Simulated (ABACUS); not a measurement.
Electronic-structure run, with input and output: Cs (part 1 of 2)

System: Cs (Im-3m, 1 atom in the cell).
Method: Kohn-Sham DFT of a periodic cell, WC, unnamed-code NC PBE, no spin polarisation (ABACUS 3.10.1).

The structure derives from a Materials Project entry.

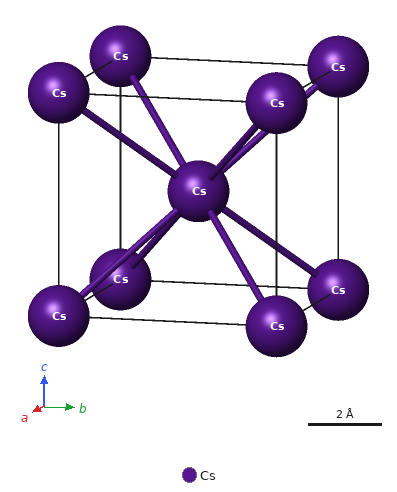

**Figure 1.** The structure as given in the input (ball-and-stick view of the cell 2 times as large as that of the calculation, set on its symmetry axes, seen slightly off an axis). Near neighbours in the crystal (not all of them lie inside the picture): Cs has 8 Cs at 5.42 Å.

Key numbers:

| quantity | value |
| --- | --- |
| outcome | converged |
| space group (tolerance 0.01 Å) | Im-3m (229) |
| electrons treated | 9 |
| free energy | −634.5991 eV |
| Fermi energy of the self-consistent step | 1.993 eV |
| gap on the k-point mesh | none (metallic) |
| pressure | −0.17 GPa |
| largest force (length of the vector) | under 0.001 eV/Å |
| hardware | 4 threads of Intel Xeon (Granite Rapids), 16 GiB of memory available, shared host |

Input:
```python
"""ABACUS run from a structure file: ASE reads it, the script writes STRU, KPT and INPUT."""
import re
import subprocess
import spglib
from ase import Atoms
from ase.io import read
from ase.units import Bohr

atoms = read("Cs.cif")
cell, frac, numbers = spglib.standardize_cell((atoms.cell[:], atoms.get_scaled_positions(), atoms.numbers), to_primitive=True, symprec=1e-4)
atoms = Atoms(numbers=numbers, cell=cell, scaled_positions=frac, pbc=True)  # the primitive cell
atoms = atoms[(-atoms.numbers).argsort(kind="stable")]  # ABACUS lists atoms element by element
pseudo = {'Cs': 'Cs.upf'}
orbital = {}
magmoms = None
kmesh = [5, 5, 5]
params = {
    'suffix': 'Cs',
    'calculation': 'scf',
    'basis_type': 'pw',
    'pseudo_dir': './',
    'symmetry': 1,
    'dft_functional': 'wc',
    'ecutwfc': 50,
    'pseudo_rcut': 10,
    'nspin': 1,
    'nbands': 15,
    'ks_solver': 'dav',
    'smearing_method': 'fd',
    'smearing_sigma': 0.00367493,
    'scf_thr': 1e-08,
    'scf_nmax': 100,
    'mixing_type': 'broyden',
    'mixing_beta': 0.7,
    'cal_force': 1,
    'cal_stress': 1,
    'out_chg': 1,
    'kpar': 4,
}

symbols = atoms.get_chemical_symbols()
elements = list(dict.fromkeys(symbols))
lines = ["ATOMIC_SPECIES"] + [f"{e} {atoms.get_masses()[symbols.index(e)]:.4f} {pseudo[e]}" for e in elements]
if orbital:
    lines += ["", "NUMERICAL_ORBITAL"] + [orbital[e] for e in elements]
lines += ["", "LATTICE_CONSTANT", f"{1 / Bohr:.10f}", "", "LATTICE_VECTORS"]
lines += [" ".join(f"{x:.10f}" for x in v) for v in atoms.cell]
lines += ["", "ATOMIC_POSITIONS", "Direct"]
for e in elements:
    lines += ["", e, "0.0", str(symbols.count(e))]
    for i, p in enumerate(atoms.get_scaled_positions(wrap=False)):
        if symbols[i] == e:
            mag = "" if magmoms is None else " mag " + " ".join(str(x) for x in (magmoms[i] if isinstance(magmoms[i], list) else [magmoms[i]]))
            lines.append(" ".join(f"{x:.10f}" for x in p) + " 1 1 1" + mag)
open("STRU", "w").write("\n".join(lines) + "\n")
open("KPT", "w").write("K_POINTS\n0\nGamma\n%d %d %d 0 0 0\n" % tuple(kmesh))
open("INPUT", "w").write("INPUT_PARAMETERS\n" + "".join(f"{k:<20s}{v}\n" for k, v in params.items()))

done = subprocess.run(['mpirun', '-np', '4', 'abacus'])
if done.returncode:
    raise SystemExit(done.returncode)
log = open("OUT.Cs/running_scf.log").read()
print("final energy (eV):", re.findall(r"FINAL_ETOT_IS (\S+)", log))
```

File Cs.cif:
```
data_Cs
_cell_length_a 6.25693012
_cell_length_b 6.25693012
_cell_length_c 6.25693012
_cell_angle_alpha 90.00000000
_cell_angle_beta 90.00000000
_cell_angle_gamma 90.00000000
_space_group_name_H-M_alt 'Im-3m'
_space_group_name_Hall '-I 4 2 3'
_space_group_IT_number 229
loop_
_space_group_symop_operation_xyz
'x,y,z'
'-x,-y,-z'
'-y,x,z'
'y,-x,-z'
'-x,-y,z'
'x,y,-z'
'y,-x,z'
'-y,x,-z'
'x,-y,-z'
'-x,y,z'
'-y,-x,-z'
'y,x,z'
'-x,y,-z'
'x,-y,z'
'y,x,-z'
'-y,-x,z'
'z,x,y'
'-z,-x,-y'
'z,-y,x'
'-z,y,-x'
'z,-x,-y'
'-z,x,y'
'z,y,-x'
'-z,-y,x'
'-z,x,-y'
'z,-x,y'
'-z,-y,-x'
'z,y,x'
'-z,-x,y'
'z,x,-y'
'-z,y,x'
'z,-y,-x'
'y,z,x'
'-y,-z,-x'
'x,z,-y'
'-x,-z,y'
'-y,z,-x'
'y,-z,x'
'-x,z,y'
'x,-z,-y'
'-y,-z,x'
'y,z,-x'
'-x,-z,-y'
'x,z,y'
'y,-z,-x'
'-y,z,x'
'x,-z,y'
'-x,z,-y'
'x+1/2,y+1/2,z+1/2'
'-x+1/2,-y+1/2,-z+1/2'
'-y+1/2,x+1/2,z+1/2'
'y+1/2,-x+1/2,-z+1/2'
'-x+1/2,-y+1/2,z+1/2'
'x+1/2,y+1/2,-z+1/2'
'y+1/2,-x+1/2,z+1/2'
'-y+1/2,x+1/2,-z+1/2'
'x+1/2,-y+1/2,-z+1/2'
'-x+1/2,y+1/2,z+1/2'
'-y+1/2,-x+1/2,-z+1/2'
'y+1/2,x+1/2,z+1/2'
'-x+1/2,y+1/2,-z+1/2'
'x+1/2,-y+1/2,z+1/2'
'y+1/2,x+1/2,-z+1/2'
'-y+1/2,-x+1/2,z+1/2'
'z+1/2,x+1/2,y+1/2'
'-z+1/2,-x+1/2,-y+1/2'
'z+1/2,-y+1/2,x+1/2'
'-z+1/2,y+1/2,-x+1/2'
'z+1/2,-x+1/2,-y+1/2'
'-z+1/2,x+1/2,y+1/2'
'z+1/2,y+1/2,-x+1/2'
'-z+1/2,-y+1/2,x+1/2'
'-z+1/2,x+1/2,-y+1/2'
'z+1/2,-x+1/2,y+1/2'
'-z+1/2,-y+1/2,-x+1/2'
'z+1/2,y+1/2,x+1/2'
'-z+1/2,-x+1/2,y+1/2'
'z+1/2,x+1/2,-y+1/2'
'-z+1/2,y+1/2,x+1/2'
'z+1/2,-y+1/2,-x+1/2'
'y+1/2,z+1/2,x+1/2'
'-y+1/2,-z+1/2,-x+1/2'
'x+1/2,z+1/2,-y+1/2'
'-x+1/2,-z+1/2,y+1/2'
'-y+1/2,z+1/2,-x+1/2'
'y+1/2,-z+1/2,x+1/2'
'-x+1/2,z+1/2,y+1/2'
'x+1/2,-z+1/2,-y+1/2'
'-y+1/2,-z+1/2,x+1/2'
'y+1/2,z+1/2,-x+1/2'
'-x+1/2,-z+1/2,-y+1/2'
'x+1/2,z+1/2,y+1/2'
'y+1/2,-z+1/2,-x+1/2'
'-y+1/2,z+1/2,x+1/2'
'x+1/2,-z+1/2,y+1/2'
'-x+1/2,z+1/2,-y+1/2'
loop_
_atom_site_label
_atom_site_type_symbol
_atom_site_symmetry_multiplicity
_atom_site_Wyckoff_symbol
_atom_site_fract_x
_atom_site_fract_y
_atom_site_fract_z
_atom_site_occupancy
Cs1 Cs 2 a 0.0000000000 0.0000000000 0.0000000000 1
```

File INPUT:
```
INPUT_PARAMETERS
suffix              Cs
calculation         scf
basis_type          pw
pseudo_dir          ./
symmetry            1
dft_functional      wc
ecutwfc             50
pseudo_rcut         10
nspin               1
nbands              15
ks_solver           dav
smearing_method     fd
smearing_sigma      0.00367493
scf_thr             1e-08
scf_nmax            100
mixing_type         broyden
mixing_beta         0.7
cal_force           1
cal_stress          1
out_chg             1
kpar                4
```

File STRU:
```
ATOMIC_SPECIES
Cs 132.9055 Cs.upf

LATTICE_CONSTANT
1.8897261258

LATTICE_VECTORS
-3.1284650600 3.1284650600 3.1284650600
3.1284650600 -3.1284650600 3.1284650600
3.1284650600 3.1284650600 -3.1284650600

ATOMIC_POSITIONS
Direct

Cs
0.0
1
-0.0000000000 0.0000000000 0.0000000000 1 1 1
```

File KPT:
```
K_POINTS
0
Gamma
5 5 5 0 0 0
```

Launch command:
```bash
OMP_NUM_THREADS=1 python run_abacus.py > log
```

Output:
```
ABACUS v3.10.1

               Atomic-orbital Based Ab-initio Computation at UStc

 ------------------------------------------------------------------------------------

 READING GENERAL INFORMATION
                           global_out_dir = OUT.Cs/
                           global_in_card = INPUT
                               pseudo_dir = ./
                              orbital_dir =
                                    DSIZE = 4
                                    GSIZE = 1

 READING UNITCELL INFORMATION
                                    ntype = 1
                  lattice constant (Bohr) = 1.88973
              lattice constant (Angstrom) = 1

 READING ATOM TYPE 1
                               atom label = Cs
                      L=0, number of zeta = 1
                      L=1, number of zeta = 1
                      L=2, number of zeta = 1
             number of atom for this type = 1

                        TOTAL ATOM NUMBER = 1
DIRECT COORDINATES
    atom                   x                   y                   z     mag                  vx                  vy                  vz
taud_Cs1            0.0000000000        0.0000000000        0.0000000000  0.0000        0.0000000000        0.0000000000        0.0000000000

                          Volume (Bohr^3) = 826.515
                             Volume (A^3) = 122.477

 Lattice vectors: (Cartesian coordinate: in unit of a_0)
             -3.12847            +3.12847            +3.12847
             +3.12847            -3.12847            +3.12847
             +3.12847            +3.12847            -3.12847
 Reciprocal vectors: (Cartesian coordinate: in unit of 2 pi/a_0)
                   +0           +0.159823           +0.159823
            +0.159823                  +0           +0.159823
            +0.159823           +0.159823                  +0
 The esolver type has been set to : ksdft_pw

                PAO radial cut off (Bohr) = 10

 Read in pseudopotential file is Cs.upf
                     pseudopotential type = NC
          exchange-correlation functional = PBE
                 nonlocal core correction = 1
                        valence electrons = 9
                                     lmax = 3
                           number of zeta = 3
                     number of projectors = 8
                           L of projector = 0
                           L of projector = 0
                           L of projector = 1
                           L of projector = 1
                           L of projector = 2
                           L of projector = 2
                           L of projector = 3
                           L of projector = 3
 XC functional updated to : wc
          exchange-correlation functional = WC
     initial pseudo atomic orbital number = 5

 SETUP THE ELECTRONS NUMBER
            electron number of element Cs = 9
      total electron number of element Cs = 9
            AUTOSET number of electrons:  = 9
                           occupied bands = 5
                                   NBANDS = 15
                                   NLOCAL = 9

%%%%%%%%%%%%%%%%%%%%%%%%%%%%%%%%%%%%%%%%%%%%%%%%%%%%%%%%%%%%%%%%%%%%%%%%%%%%%%%%%%%%%%%%%%%%%%%%%%%%%%%%%%
 Warning: the number of valence electrons in pseudopotential > 1 for Cs: [Xe] 6s1
 Pseudopotentials with additional electrons can yield (more) accurate outcomes, but may be less efficient.
 If you're confident that your chosen pseudopotential is appropriate, you can safely ignore this warning.
%%%%%%%%%%%%%%%%%%%%%%%%%%%%%%%%%%%%%%%%%%%%%%%%%%%%%%%%%%%%%%%%%%%%%%%%%%%%%%%%%%%%%%%%%%%%%%%%%%%%%%%%%%

 SETUP THE PLANE WAVE BASIS
 energy cutoff for charge/potential (unit:Ry) = 200
            fft grid for charge/potential = [ 48, 48, 48 ]
                        fft grid division = [ 1, 1, 1 ]
        big fft grid for charge/potential = [ 48, 48, 48 ]
                                     nbxx = 110592
                                     nrxx = 110592

 SETUP PLANE WAVES FOR CHARGE/POTENTIAL
                    number of plane waves = 39375
                         number of sticks = 1571

 PARALLEL PW FOR CHARGE/POTENTIAL
     PROC   COLUMNS(POT)             PW
        1           1571          39375
 --------------- sum -------------------
        1           1571          39375
                            number of |g| = 327
                                  max |g| = 18.0847
                                  min |g| = 0

----------- Double Check Mixing Parameters Begin ------------
mixing_type: broyden
mixing_beta: 0.7
mixing_gg0: 1
mixing_gg0_min: 0.1
mixing_ndim: 8
----------- Double Check Mixing Parameters End ------------

 LATTICE VECTORS: (CARTESIAN COORDINATE: IN UNIT OF A0)
             -3.12847            +3.12847            +3.12847
             +3.12847            -3.12847            +3.12847
             +3.12847            +3.12847            -3.12847
                       right hand lattice = 1
                                   NORM_A = 5.41866
                                   NORM_B = 5.41866
                                   NORM_C = 5.41866
                           ALPHA (DEGREE) = 109.471
                           BETA  (DEGREE) = 109.471
                           GAMMA (DEGREE) = 109.471

 The lattice vectors have been changed (STRU_SIMPLE.cif)

(for optimal symmetric configuration:)
                             BRAVAIS TYPE = 2
                     BRAVAIS LATTICE NAME = 02. Cubic I (body-centered)
                                    ibrav = 2
                                    IBRAV = 2
                                  BRAVAIS = BODY CENTERED CUBIC
                       LATTICE CONSTANT A = 6.25693
Original cell was already a primitive cell.
                        ROTATION MATRICES = 48
              PURE POINT GROUP OPERATIONS = 48
                   SPACE GROUP OPERATIONS = 48
                              POINT GROUP = O_h
               POINT GROUP IN SPACE GROUP = O_h
```
